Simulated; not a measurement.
Run report: Zn₁₆S₁₅, geometry relaxation (part 4 of 4)

Continued. System: Zn₁₆S₁₅ (defect cell, 31 atoms in the cell). Method: DFT PBE, scalar-relativistic, plane waves, PAW, spin-polarised; cutoff 420 eV, 2×2×2 k-mesh, Gaussian smearing of 0.02 eV, collinear spins. The structure derives from a Materials Project entry. It belongs to a series of runs on one base structure; here: V_S, charge +0, atoms relaxed at the host's cell.

Trajectory as extended XYZ, continued:
```
31
Lattice="5.4424 5.4424 -5.4424 -5.4424 -5.4424 -5.4424 -5.4424 5.4424 5.4424" Properties=species:S:1:pos:R:3:forces:R:3 step=3 energy=-66657.99412
Zn   -2.5587   -0.1643   -2.8796   -0.0334   0.0395   0.0392
Zn    0.0227    2.7176   -2.7000   -0.0111  -0.0258  -0.0207
Zn    2.7009    5.4611   -2.7126    0.0168   0.0054   0.0100
Zn   -2.7414    5.4442   -2.6983    0.0168   0.0273  -0.0093
Zn   -5.4219    0.0041   -0.0152   -0.0138   0.0233   0.0055
Zn   -2.7284    2.7004   -0.0168   -0.0149   0.0003   0.0150
Zn    0.0079    5.4601   -0.0210    0.0064   0.0028   0.0125
Zn   -2.7415    2.7163   -5.4661    0.0146  -0.0238   0.0107
Zn    0.0052    2.6967   -8.1439    0.0197   0.0044  -0.0083
Zn   -0.1795   -0.1848   -5.2562    0.0402   0.0155  -0.0445
Zn    2.7046    2.6962   -5.4483    0.0099   0.0009  -0.0210
Zn   -5.6342    2.9054    2.5275    0.0463  -0.0101   0.0320
Zn   -8.1744    0.0142   -2.7025   -0.0088   0.0061  -0.0092
Zn   -5.4224    2.7025   -2.7147   -0.0193  -0.0041   0.0188
Zn    0.0211    0.0153   -0.0073   -0.0087  -0.0045  -0.0093
Zn   -2.5391   -2.5608   -5.2707   -0.0589  -0.0047  -0.0324
S     1.3139    1.3137   -4.0947   -0.0108  -0.0191   0.0611
S     4.0807    4.0799   -4.0815    0.0029   0.0050   0.0010
S    -1.3613    4.0797   -4.0814    0.0004  -0.0020   0.0027
S    -4.0400   -1.3539   -1.4008    0.0292  -0.0419  -0.0311
S    -1.3696    1.3184   -1.4023    0.0469  -0.0273  -0.0174
S     1.4070    4.0707   -1.3150    0.0371   0.0151   0.0411
S    -1.3460    1.3111   -6.7535   -0.0593  -0.0211   0.0093
S    -4.0354   -4.0409   -4.0937    0.0108   0.0233   0.0576
S    -4.1251    4.0884   -1.3157   -0.0363  -0.0225   0.0383
S    -1.3442    6.8484   -1.4102   -0.0711   0.0106  -0.0034
S    -4.1283    1.4048    1.3754   -0.0098   0.0205  -0.0577
S    -1.3596    4.0803    1.3618    0.0014   0.0001  -0.0059
S    -4.0369    1.3170   -4.0704    0.0155  -0.0276  -0.0516
S    -4.1290    4.0679    4.0347   -0.0365   0.0250  -0.0318
S    -6.8158    1.4002   -1.3170    0.0778   0.0094  -0.0011
31
Lattice="5.4424 5.4424 -5.4424 -5.4424 -5.4424 -5.4424 -5.4424 5.4424 5.4424" Properties=species:S:1:pos:R:3:forces:R:3 step=5 energy=-66657.99878
Zn   -2.5714   -0.1492   -2.8658   -0.0015   0.0007   0.0022
Zn    0.0217    2.7167   -2.7024   -0.0008  -0.0047  -0.0040
Zn    2.7008    5.4615   -2.7163    0.0017   0.0020   0.0011
Zn   -2.7400    5.4439   -2.6987    0.0027   0.0048   0.0002
Zn   -5.4220    0.0018   -0.0156   -0.0012   0.0038   0.0000
Zn   -2.7258    2.7005   -0.0166   -0.0031   0.0003   0.0023
Zn    0.0032    5.4606   -0.0219   -0.0004   0.0005  -0.0001
Zn   -2.7404    2.7162   -5.4654    0.0014  -0.0037   0.0006
Zn    0.0023    2.6971   -8.1432    0.0023   0.0003  -0.0007
Zn   -0.1668   -0.1757   -5.2698   -0.0012  -0.0069   0.0023
Zn    2.7040    2.6958   -5.4454    0.0004  -0.0012  -0.0027
Zn   -5.6201    2.8977    2.5386   -0.0022   0.0080  -0.0050
Zn   -8.1691    0.0152   -2.7011   -0.0004   0.0025   0.0006
Zn   -5.4227    2.7021   -2.7171   -0.0025  -0.0004   0.0034
Zn    0.0221    0.0146   -0.0033    0.0001  -0.0018  -0.0011
Zn   -2.5560   -2.5686   -5.2829   -0.0003   0.0050   0.0000
S     1.3164    1.3130   -4.0864    0.0004   0.0017   0.0033
S     4.0810    4.0800   -4.0813    0.0003   0.0008   0.0001
S    -1.3612    4.0792   -4.0812   -0.0005  -0.0006   0.0010
S    -4.0399   -1.3604   -1.4009    0.0013  -0.0014  -0.0013
S    -1.3626    1.3182   -1.4000    0.0028  -0.0006  -0.0012
S     1.4060    4.0741   -1.3154    0.0030   0.0013   0.0030
S    -1.3538    1.3110   -6.7557   -0.0036   0.0009  -0.0003
S    -4.0374   -4.0410   -4.0856   -0.0001  -0.0012   0.0023
S    -4.1250    4.0843   -1.3156   -0.0005  -0.0017   0.0002
S    -1.3530    6.8481   -1.4083   -0.0031  -0.0029   0.0021
S    -4.1266    1.4041    1.3673    0.0014  -0.0026  -0.0026
S    -1.3594    4.0801    1.3613    0.0001  -0.0009  -0.0008
S    -4.0391    1.3167   -4.0780    0.0018  -0.0011  -0.0028
S    -4.1282    4.0725    4.0351   -0.0013   0.0015  -0.0006
S    -6.8056    1.3994   -1.3187    0.0029  -0.0024  -0.0014
31
Lattice="5.4424 5.4424 -5.4424 -5.4424 -5.4424 -5.4424 -5.4424 5.4424 5.4424" Properties=species:S:1:pos:R:3:forces:R:3 step=7 energy=-66657.99889
Zn   -2.5738   -0.1467   -2.8622   -0.0052   0.0064   0.0061
Zn    0.0223    2.7150   -2.7037    0.0010   0.0021   0.0002
Zn    2.7016    5.4625   -2.7160   -0.0010   0.0004  -0.0004
Zn   -2.7386    5.4454   -2.6985   -0.0007  -0.0017   0.0011
Zn   -5.4227    0.0027   -0.0150    0.0005  -0.0012   0.0019
Zn   -2.7266    2.7004   -0.0156    0.0002   0.0001  -0.0003
Zn    0.0028    5.4608   -0.0227   -0.0006  -0.0011  -0.0011
Zn   -2.7400    2.7149   -5.4657   -0.0001   0.0021  -0.0017
Zn    0.0030    2.6964   -8.1431   -0.0018  -0.0009  -0.0006
Zn   -0.1677   -0.1812   -5.2676   -0.0002  -0.0002   0.0012
Zn    2.7044    2.6950   -5.4461    0.0008  -0.0011   0.0015
Zn   -5.6227    2.9038    2.5333   -0.0022   0.0002  -0.0033
Zn   -8.1689    0.0155   -2.7011   -0.0004  -0.0011   0.0006
Zn   -5.4235    2.7019   -2.7162    0.0010   0.0017  -0.0011
Zn    0.0230    0.0135   -0.0034    0.0011  -0.0013   0.0003
Zn   -2.5557   -2.5666   -5.2830    0.0006  -0.0049  -0.0018
S     1.3164    1.3119   -4.0870    0.0001   0.0003  -0.0010
S     4.0810    4.0799   -4.0813   -0.0002  -0.0004  -0.0002
S    -1.3614    4.0786   -4.0810    0.0003   0.0003  -0.0006
S    -4.0404   -1.3607   -1.4001    0.0018   0.0005  -0.0021
S    -1.3615    1.3185   -1.3991   -0.0011  -0.0019  -0.0019
S     1.4066    4.0743   -1.3155   -0.0010   0.0000  -0.0003
S    -1.3530    1.3098   -6.7546    0.0012   0.0000  -0.0001
S    -4.0366   -4.0410   -4.0857    0.0003   0.0018  -0.0007
S    -4.1246    4.0839   -1.3159    0.0010   0.0001  -0.0013
S    -1.3521    6.8495   -1.4095    0.0008   0.0004   0.0004
S    -4.1272    1.4043    1.3675    0.0010  -0.0006   0.0005
S    -1.3590    4.0798    1.3613    0.0004   0.0006   0.0004
S    -4.0395    1.3166   -4.0783    0.0017  -0.0021   0.0012
S    -4.1284    4.0721    4.0341    0.0018   0.0002   0.0021
S    -6.8056    1.3990   -1.3186   -0.0012   0.0015   0.0008
31
Lattice="5.4424 5.4424 -5.4424 -5.4424 -5.4424 -5.4424 -5.4424 5.4424 5.4424" Properties=species:S:1:pos:R:3:forces:R:3 step=9 energy=-66658.00205
Zn   -2.6848   -0.0233   -2.7204   -0.0877   0.0862   0.0448
Zn    0.0377    2.6946   -2.7329    0.0210   0.0825   0.0494
Zn    2.7153    5.4785   -2.7121   -0.0388  -0.0133  -0.0226
Zn   -2.7093    5.4673   -2.6923   -0.0547  -0.0863   0.0201
Zn   -5.4312    0.0118    0.0100    0.0266  -0.0569   0.0180
Zn   -2.7382    2.7071    0.0078    0.0425  -0.0022  -0.0291
Zn   -0.0060    5.4590   -0.0461    0.0011  -0.0096  -0.0065
Zn   -2.7282    2.6982   -5.4827   -0.0153   0.0698  -0.0337
Zn    0.0076    2.6763   -8.1453   -0.0484  -0.0132   0.0046
Zn   -0.1794   -0.2905   -5.2196    0.0052   0.0447   0.0078
Zn    2.7201    2.6703   -5.4537    0.0080  -0.0079   0.0478
Zn   -5.6852    3.0250    2.4021    0.0347  -0.0869  -0.0100
Zn   -8.1653    0.0118   -2.7013   -0.0093  -0.0389   0.0020
Zn   -5.4324    2.7122   -2.7061    0.0410   0.0260  -0.0568
Zn    0.0465   -0.0180   -0.0039    0.0132   0.0111   0.0137
Zn   -2.5545   -2.5776   -5.3135    0.0301  -0.1109  -0.0132
S     1.3206    1.2889   -4.0964    0.0068  -0.0130  -0.0522
S     4.0806    4.0781   -4.0831   -0.0066  -0.0098  -0.0012
S    -1.3633    4.0675   -4.0787    0.0044   0.0075  -0.0117
S    -4.0584   -1.3780   -1.3748    0.0125   0.0293  -0.0146
S    -1.3338    1.3390   -1.3684   -0.0412  -0.0249  -0.0156
S     1.4191    4.0715   -1.3200   -0.0481  -0.0025  -0.0418
S    -1.3318    1.2804   -6.7320    0.0489  -0.0036  -0.0072
S    -4.0238   -4.0471   -4.0869    0.0085   0.0310  -0.0400
S    -4.1087    4.0790   -1.3232    0.0248   0.0251  -0.0256
S    -1.3267    6.8783   -1.4396    0.0364   0.0286  -0.0020
S    -4.1298    1.4076    1.3727    0.0009   0.0112   0.0459
S    -1.3471    4.0761    1.3616    0.0028   0.0147   0.0126
S    -4.0543    1.3268   -4.0924    0.0065  -0.0221   0.0577
S    -4.1318    4.0569    4.0098    0.0315  -0.0113   0.0279
S    -6.7920    1.3818   -1.3290   -0.0571   0.0459   0.0314
31
Lattice="5.4424 5.4424 -5.4424 -5.4424 -5.4424 -5.4424 -5.4424 5.4424 5.4424" Properties=species:S:1:pos:R:3:forces:R:3 step=11 energy=-66658.02198
Zn   -2.7998    0.0821   -2.6264   -0.0921   0.0971   0.0757
Zn    0.0488    2.6983   -2.7441    0.0208   0.0605   0.0250
Zn    2.7238    5.4797   -2.7056   -0.0085  -0.0053   0.0022
Zn   -2.7094    5.4656   -2.6839   -0.0327  -0.0582   0.0289
Zn   -5.4302    0.0078    0.0271   -0.0036  -0.0483   0.0152
Zn   -2.7255    2.7129    0.0146    0.0471   0.0103  -0.0330
Zn   -0.0128    5.4656   -0.0597   -0.0241  -0.0048  -0.0251
Zn   -2.7175    2.6997   -5.5011    0.0152   0.0521  -0.0440
Zn   -0.0028    2.6599   -8.1418   -0.0511  -0.0248   0.0077
Zn   -0.1804   -0.3740   -5.1615   -0.0238   0.0687  -0.0305
Zn    2.7318    2.6555   -5.4556    0.0218  -0.0190   0.0317
Zn   -5.6710    3.0638    2.3065    0.0136  -0.1134   0.0621
Zn   -8.1662    0.0097   -2.7006   -0.0043  -0.0160  -0.0030
Zn   -5.4364    2.7321   -2.7085    0.0170   0.0339  -0.0323
Zn    0.0570   -0.0284   -0.0088    0.0044   0.0052   0.0145
Zn   -2.5556   -2.6065   -5.3367    0.0201  -0.1030  -0.0327
S     1.3226    1.2793   -4.1042    0.0186   0.0031  -0.0204
S     4.0782    4.0823   -4.0893    0.0022  -0.0187   0.0055
S    -1.3676    4.0651   -4.0759    0.0163   0.0091  -0.0206
S    -4.0745   -1.3905   -1.3600    0.0237   0.0370  -0.0263
S    -1.3236    1.3486   -1.3639   -0.0264  -0.0204  -0.0032
S     1.4204    4.0715   -1.3203   -0.0351  -0.0122  -0.0275
S    -1.3117    1.2505   -6.7090    0.0063   0.0340  -0.0264
S    -4.0217   -4.0498   -4.0885    0.0008   0.0279  -0.0336
S    -4.0993    4.0756   -1.3202    0.0382   0.0188  -0.0455
S    -1.3133    6.8962   -1.4666    0.0332   0.0088   0.0101
S    -4.1075    1.3977    1.3698   -0.0196   0.0219   0.0342
S    -1.3377    4.0816    1.3657   -0.0014  -0.0071   0.0027
S    -4.0736    1.3518   -4.1045    0.0180  -0.0447   0.0456
S    -4.1312    4.0512    3.9978    0.0392  -0.0258   0.0214
S    -6.7818    1.3750   -1.3347   -0.0336   0.0336   0.0215
31
Lattice="5.4424 5.4424 -5.4424 -5.4424 -5.4424 -5.4424 -5.4424 5.4424 5.4424" Properties=species:S:1:pos:R:3:forces:R:3 step=13 energy=-66658.05214
Zn   -2.9347    0.2116   -2.5069    0.0015  -0.0013  -0.0016
Zn    0.0729    2.7172   -2.7362   -0.0036  -0.0054   0.0001
Zn    2.7070    5.4616   -2.7049    0.0005  -0.0024   0.0047
Zn   -2.7353    5.4561   -2.6992    0.0007   0.0043  -0.0022
Zn   -5.4516   -0.0089    0.0176   -0.0019   0.0009  -0.0010
Zn   -2.7126    2.7312    0.0129    0.0001   0.0007   0.0010
Zn   -0.0023    5.4337   -0.0737    0.0060  -0.0027   0.0038
Zn   -2.7079    2.7182   -5.5168    0.0010  -0.0058   0.0033
Zn   -0.0023    2.6449   -8.1696    0.0058   0.0037  -0.0033
Zn   -0.2102   -0.3776   -5.2170    0.0054   0.0029  -0.0100
Zn    2.7347    2.6441   -5.4429    0.0014   0.0034  -0.0059
Zn   -5.6535    2.9446    2.3448    0.0053  -0.0103   0.0038
Zn   -8.1775    0.0138   -2.7046   -0.0045  -0.0007  -0.0004
Zn   -5.4519    2.7361   -2.7272   -0.0021  -0.0013   0.0004
Zn    0.0729   -0.0178   -0.0015   -0.0037   0.0002  -0.0054
Zn   -2.3870   -2.5354   -5.2536    0.0058   0.0000   0.0001
S     1.3032    1.2662   -4.1176   -0.0060  -0.0071   0.0024
S     4.0748    4.0866   -4.0995   -0.0008   0.0006  -0.0003
S    -1.3675    4.0614   -4.0744   -0.0012  -0.0007   0.0010
S    -4.0872   -1.4027   -1.3531   -0.0027  -0.0025   0.0019
S    -1.3190    1.3637   -1.3549    0.0024   0.0026   0.0027
S     1.4486    4.0463   -1.3036    0.0074   0.0025   0.0053
S    -1.3209    1.2619   -6.7363   -0.0036  -0.0055   0.0042
S    -3.9939   -4.0276   -4.1146    0.0073   0.0055   0.0022
S    -4.0969    4.0687   -1.3411   -0.0063  -0.0040   0.0064
S    -1.3208    6.8670   -1.4568   -0.0035   0.0041  -0.0056
S    -4.0970    1.3774    1.3504   -0.0063   0.0067  -0.0051
S    -1.3394    4.0861    1.3676   -0.0013   0.0004   0.0004
S    -4.0873    1.3656   -4.1212   -0.0028   0.0017  -0.0027
S    -4.1395    4.0431    3.9896   -0.0055   0.0025  -0.0067
S    -6.7866    1.3725   -1.3458    0.0051   0.0072   0.0063
```

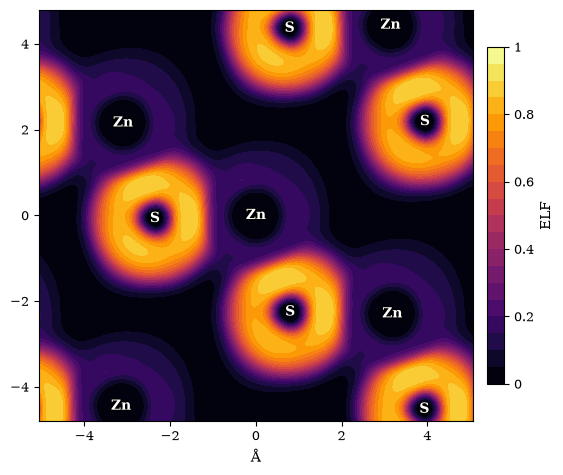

Fig. 1: ELF on the (010) plane of the calculation cell. The section cuts through Zn and S sites. Zn–S (2.35 Å): the ELF is about 0.55 at the midpoint. Zn–S (2.39 Å): the ELF is about 0.55 at the midpoint. The plotted fields are those of the smooth pseudo-waves, so they aren't physical inside the PAW spheres.

The PBE relaxation behind this (31 atoms in its input) took 7.3 min of wall time on 8 threads of Arm Neoverse V1, with a peak memory of 3.9 GiB. The command was `dft run input.yaml --threads 8 --pin off --max-ram 16384MiB --backend cpu --events-out ev --progress --plain --runs-dir out`. The machine was shared, so the time is rough. The program was a development build.
